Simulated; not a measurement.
MgO: single-point calculation (part 2 of 2)

MgO (slab, 24 atoms in the cell); DFT PBE+D3(BJ), scalar-relativistic, plane waves, PAW, no spin polarisation; cutoff 420 eV, 3×3×1 k-mesh, Gaussian smearing of 0.05 eV. The structure derives from an entry of the Crystallography Open Database. It belongs to a series of runs on one base structure; here: the slab at its places in the relaxed adsorbed structure.

Geometry of the input (Å; fractional positions):
```
5.9506  0.0000  0.0000
-2.9753  5.1534  0.0000
0.0000  0.0000  24.0733
O  0.1667  0.3333  0.3323
O  0.1667  0.8333  0.3323
O  0.6667  0.3333  0.3323
O  0.6667  0.8333  0.3323
Mg 0.3333  0.1667  0.3828
Mg 0.3333  0.6667  0.3828
Mg 0.8333  0.1667  0.3828
Mg 0.8333  0.6667  0.3828
O  0.5000  0.5000  0.4332
O  0.5000  0.0000  0.4332
O  -0.0000  0.5000  0.4332
O  0.0000  0.0000  0.4332
Mg 0.6667  0.3334  0.4797
Mg 0.6667  0.8333  0.4797
Mg 0.1667  0.3333  0.4797
Mg 0.1666  0.8333  0.4797
O  0.8333  0.6667  0.5361
O  0.8333  0.1667  0.5360
O  0.3333  0.6667  0.5360
O  0.3333  0.1667  0.5361
Mg 0.0001  0.5000  0.5832
Mg -0.0001  -0.0000  0.5832
Mg 0.5000  0.5002  0.5832
Mg 0.5000  -0.0000  0.5831
```

Output, continued
```
--- Forces (eV/Å), atoms counted from 1 ---
  atom   1  O      0.00002232    -0.00002104     1.29929192
  atom   2  O     -0.00004222     0.00000151     1.29913004
  atom   3  O     -0.00001794     0.00003037     1.29904939
  atom   4  O      0.00004341    -0.00001967     1.29950517
  atom   5  Mg     0.00032828    -0.00006742    -2.74034463
  atom   6  Mg    -0.00035823     0.00005693    -2.74064899
  atom   7  Mg    -0.00031693     0.00035532    -2.74057279
  atom   8  Mg     0.00033224    -0.00028566    -2.74145699
  atom   9  O      0.00053286    -0.00117449     1.44251303
  atom  10  O     -0.00143201     0.00121228     1.44345951
  atom  11  O     -0.00052386     0.00019805     1.44062783
  atom  12  O      0.00120588     0.00042142     1.44290012
  atom  13  Mg    -0.00099509    -0.00112983    -0.00349599
  atom  14  Mg    -0.00043858     0.00035347    -0.00431135
  atom  15  Mg     0.00061860    -0.00058290    -0.00256191
  atom  16  Mg     0.00024123     0.00140977    -0.00355798
  atom  17  O     -0.00140365     0.00134966     0.00463275
  atom  18  O      0.00201030    -0.00057824     0.00434931
  atom  19  O      0.00094542    -0.00124168     0.00531022
  atom  20  O     -0.00223228     0.00057323    -0.00324921
  atom  21  Mg    -0.00265078     0.00022916    -0.00274035
  atom  22  Mg     0.00456375     0.00131400    -0.00305172
  atom  23  Mg     0.00241114    -0.00516787    -0.00308227
  atom  24  Mg    -0.00284147     0.00276010     0.00827445
  max |Σ_I F_I| component: 3.04e-5 eV/Å
--- Band table (eV; the first three rows and the last of 5) ---
  k-point 0: bands = ["-77.9296", "-77.9246", "-77.9244", "-77.9218", "-76.8932", "-76.8876", "-76.8873", "-76.8871", "-74.9614", "-74.9556", "-74.9555", "-74.9554", "-44.7256", "-44.7245", "-44.7244", "-44.6794", "-44.6782", "-44.6781", "-44.6773", "-44.6676", "-44.6674", "-44.6652", "-44.6645", "-44.6645", "-43.6849", "-43.6847", "-43.6846", "-43.6640", "-43.6513", "-43.6511", "-43.6509", "-43.6348", "-43.6347", "-43.6346", "-43.6201", "-43.6201", "-41.7567", "-41.7566", "-41.7566", "-41.7193", "-41.7065", "-41.7064", "-41.7063", "-41.7063", "-41.7063", "-41.7063", "-41.6917", "-41.6917", "-21.8277", "-20.9394", "-20.9382", "-20.9371", "-20.6843", "-19.9397", "-19.9393", "-19.9388", "-17.6604", "-17.0602", "-17.0602", "-17.0602", "-9.0865", "-9.0856", "-9.0845", "-8.7973", "-8.2111", "-8.2110", "-8.2104", "-6.7784", "-6.7779", "-6.7772", "-6.4960", "-6.1149", "-6.1148", "-6.1144", "-5.8478", "-5.8474", "-5.8471", "-5.4452", "-5.4449", "-5.1401", "-5.1399", "-5.1398", "-4.4808", "-4.4808", "-3.8977", "-3.8977", "-3.8976", "-3.8398", "-2.5271", "-2.1397", "-2.1397", "-2.1396", "-1.9705", "-1.9705", "-1.9705", "-1.4582", "-1.4582", "-0.1336", "-0.1313", "-0.1290", "0.8656", "1.1105", "1.1116", "1.1151", "2.3334", "3.0384", "3.8505", "4.4334", "4.4349", "4.4363", "5.0533", "5.0554", "5.0565", "5.5668", "6.1432", "6.1438", "6.1454", "6.4108", "6.8124", "6.8130"]
  k-point 1: bands = ["-77.9283", "-77.9255", "-77.9246", "-77.9221", "-76.8918", "-76.8889", "-76.8874", "-76.8873", "-74.9599", "-74.9570", "-74.9556", "-74.9554", "-44.7178", "-44.7165", "-44.7100", "-44.6870", "-44.6858", "-44.6804", "-44.6752", "-44.6739", "-44.6695", "-44.6679", "-44.6675", "-44.6655", "-43.6764", "-43.6763", "-43.6689", "-43.6608", "-43.6542", "-43.6512", "-43.6511", "-43.6431", "-43.6431", "-43.6363", "-43.6311", "-43.6238", "-41.7481", "-41.7481", "-41.7405", "-41.7161", "-41.7149", "-41.7148", "-41.7096", "-41.7079", "-41.7064", "-41.7063", "-41.7027", "-41.6954", "-21.6226", "-21.1795", "-20.9464", "-20.9463", "-20.5130", "-20.1422", "-19.9413", "-19.9411", "-17.5203", "-17.2211", "-17.0609", "-17.0609", "-8.6899", "-8.6897", "-8.4751", "-8.3894", "-7.9470", "-7.9187", "-7.9179", "-6.9430", "-6.9426", "-6.9381", "-6.9146", "-6.6461", "-6.6460", "-5.9770", "-5.9589", "-5.7713", "-5.7713", "-5.7664", "-5.6563", "-5.6561", "-5.6250", "-5.5193", "-4.9859", "-4.6573", "-3.6314", "-3.6314", "-3.4084", "-3.2501", "-2.3909", "-2.3891", "-2.3891", "-2.2283", "-2.2028", "-2.0988", "-2.0988", "-1.8993", "-1.8485", "-1.5927", "-0.5422", "-0.5419", "1.7820", "2.4811", "2.4823", "3.0154", "3.0387", "3.9004", "4.1295", "4.5870", "4.8926", "4.9558", "4.9571", "5.3025", "5.3038", "5.5741", "5.9409", "5.9760", "6.2224", "6.2240", "6.5735", "6.5745"]
  k-point 2: bands = ["-77.9283", "-77.9255", "-77.9245", "-77.9221", "-76.8918", "-76.8889", "-76.8874", "-76.8873", "-74.9599", "-74.9570", "-74.9555", "-74.9554", "-44.7178", "-44.7165", "-44.7100", "-44.6870", "-44.6858", "-44.6804", "-44.6751", "-44.6739", "-44.6695", "-44.6679", "-44.6675", "-44.6656", "-43.6764", "-43.6763", "-43.6689", "-43.6608", "-43.6542", "-43.6512", "-43.6511", "-43.6432", "-43.6431", "-43.6363", "-43.6311", "-43.6238", "-41.7481", "-41.7481", "-41.7405", "-41.7161", "-41.7149", "-41.7148", "-41.7096", "-41.7079", "-41.7064", "-41.7063", "-41.7027", "-41.6954", "-21.6226", "-21.1795", "-20.9465", "-20.9461", "-20.5130", "-20.1422", "-19.9414", "-19.9411", "-17.5203", "-17.2211", "-17.0609", "-17.0609", "-8.6900", "-8.6896", "-8.4751", "-8.3894", "-7.9470", "-7.9185", "-7.9180", "-6.9428", "-6.9427", "-6.9381", "-6.9146", "-6.6461", "-6.6460", "-5.9771", "-5.9589", "-5.7714", "-5.7712", "-5.7664", "-5.6564", "-5.6561", "-5.6250", "-5.5194", "-4.9859", "-4.6572", "-3.6314", "-3.6314", "-3.4084", "-3.2501", "-2.3909", "-2.3891", "-2.3891", "-2.2283", "-2.2028", "-2.0988", "-2.0988", "-1.8993", "-1.8484", "-1.5927", "-0.5423", "-0.5417", "1.7820", "2.4812", "2.4822", "3.0154", "3.0387", "3.9004", "4.1295", "4.5870", "4.8926", "4.9561", "4.9569", "5.3026", "5.3037", "5.5741", "5.9409", "5.9759", "6.2226", "6.2238", "6.5736", "6.5745"]
  k-point 4: bands = ["-77.9283", "-77.9257", "-77.9244", "-77.9221", "-76.8918", "-76.8888", "-76.8876", "-76.8871", "-74.9599", "-74.9570", "-74.9555", "-74.9555", "-44.7176", "-44.7167", "-44.7100", "-44.6869", "-44.6859", "-44.6804", "-44.6751", "-44.6738", "-44.6696", "-44.6680", "-44.6674", "-44.6656", "-43.6766", "-43.6761", "-43.6688", "-43.6608", "-43.6542", "-43.6514", "-43.6509", "-43.6433", "-43.6430", "-43.6363", "-43.6311", "-43.6238", "-41.7481", "-41.7481", "-41.7405", "-41.7161", "-41.7149", "-41.7148", "-41.7096", "-41.7079", "-41.7064", "-41.7063", "-41.7027", "-41.6954", "-21.6226", "-21.1795", "-20.9475", "-20.9452", "-20.5130", "-20.1422", "-19.9416", "-19.9408", "-17.5203", "-17.2211", "-17.0609", "-17.0609", "-8.6911", "-8.6884", "-8.4751", "-8.3895", "-7.9469", "-7.9186", "-7.9180", "-6.9431", "-6.9423", "-6.9381", "-6.9146", "-6.6464", "-6.6459", "-5.9771", "-5.9588", "-5.7717", "-5.7710", "-5.7664", "-5.6563", "-5.6562", "-5.6249", "-5.5194", "-4.9859", "-4.6572", "-3.6314", "-3.6313", "-3.4084", "-3.2501", "-2.3909", "-2.3891", "-2.3891", "-2.2283", "-2.2028", "-2.0988", "-2.0987", "-1.8993", "-1.8484", "-1.5926", "-0.5430", "-0.5411", "1.7820", "2.4813", "2.4822", "3.0154", "3.0387", "3.9004", "4.1295", "4.5870", "4.8927", "4.9558", "4.9571", "5.3021", "5.3040", "5.5741", "5.9407", "5.9760", "6.2227", "6.2238", "6.5741", "6.5743"]
```

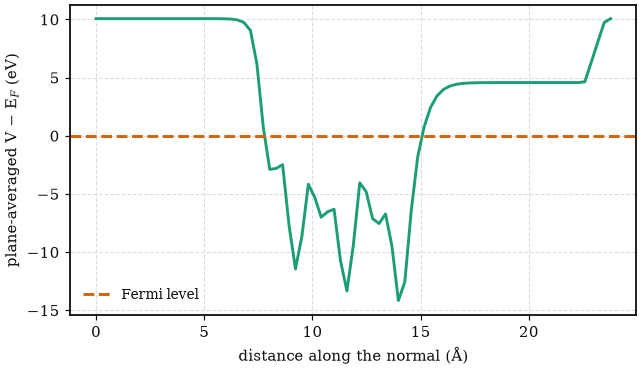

Figure 1. Plane average of the electrostatic potential energy of an electron across the cell, from the Fermi level. The vacuum level lies 4.57 eV above the Fermi level on the upper side and 10.07 eV on the lower.

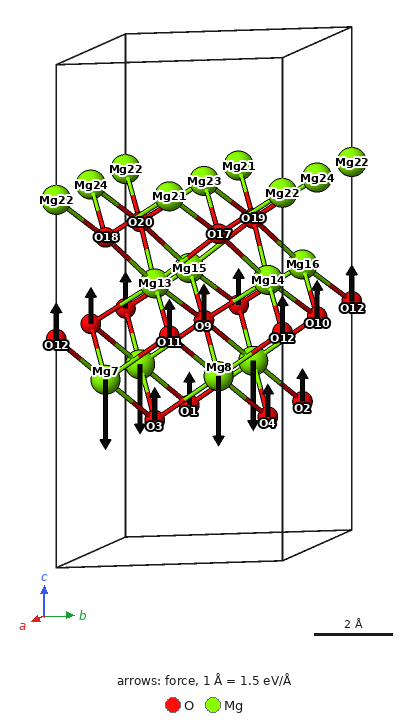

Figure 2. Forces on the atoms as black arrows (ball-and-stick view of the cell of the calculation, with the vacuum cut short, seen slightly off an axis; atoms are numbered from 1 in the order of the input); the smallest are left out. The largest act on Mg5, Mg6, Mg7, Mg8 (2.74 eV/Å); O9, O10, O11, O12 (1.44 eV/Å); O1, O2, O3, O4 (1.30 eV/Å). The geometry is not a stationary point of this energy.

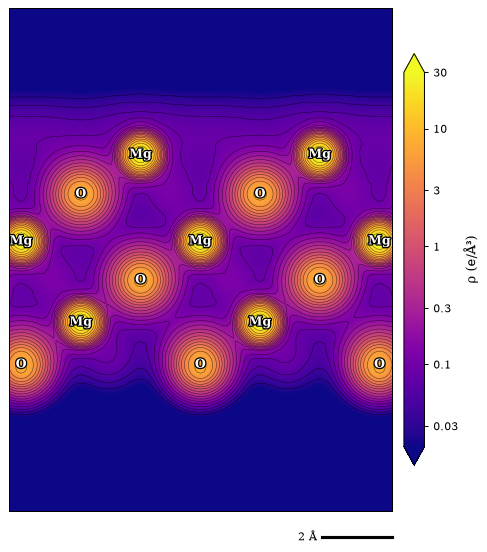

Figure 3. Valence charge density (pseudo) on the (110) plane of the calculation cell, a cut from vacuum to vacuum. Mg–O (2.05 Å): ρ is about 0.39 e/Å³ halfway. Mg–O (2.10 Å): ρ at the midpoint is about 0.33 e/Å³. Mg–O (2.19 Å): ρ at the midpoint is about 0.28 e/Å³. The density dies away to nearly zero in the vacuum. Core electrons are frozen (PAW), so the fields are smoothed inside the atomic spheres.

Cost: the PBE+D3(BJ) single point behind this (24 atoms in its input) took 28 s on 4 threads of Arm Neoverse V1, with a peak memory of 1.7 GiB. Launch command: `dft run input.yaml --threads 4 --pin off --max-ram 10240MiB --backend cpu --events-out ev --progress --plain --runs-dir out`. The host was shared, so the time is rough. The program was a development build.
